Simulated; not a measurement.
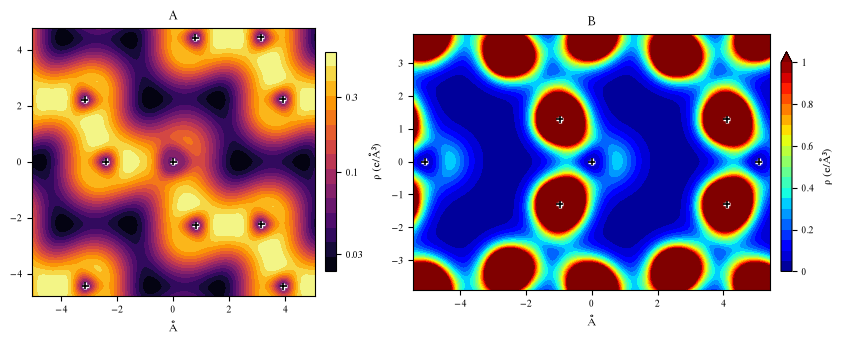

The valence pseudo-density of 2 systems, each on a plane through atoms (crosses mark nuclei in the plane).

Computed with an electronic-structure code, DFT PBEsol, scalar-relativistic, plane waves, PAW.

System 1: SiO2, the (101̄) plane of the conventional cell. Space group P1; a structure from a database of computed crystals, not necessarily the ambient phase; changed on purpose from its base cell (all Si atoms moved +0.037 Å, as atom 1 towards its neighbour atom 2 (Si) at 3.144 A); not relaxed (largest force 1.6 eV/Å).

System 2: AlSi31 (cell charge −1, with a compensating background) (cell with a defect), the (001) plane of the calculation cell. 

Match each panel to its system.

Panel A is system 2, AlSi31: the plane holds Al and Si. Si–Si (2.34 Å): ρ at the midpoint is about 0.57 e/Å³. Panel B is system 1, SiO2: the plane holds Si and O. Si–O (1.62 Å): ρ at the midpoint is about 1.2 e/Å³.

Wall-clock times: PBEsol single point (9 atoms), 13 s on 2 threads of Intel Xeon at 2.6 GHz (Ice Lake); PBEsol relaxation (32 atoms), 23 s on 4 threads of Arm Neoverse V1. Each time covers all that its run computed. The hosts were shared with other jobs. The program was a development build.
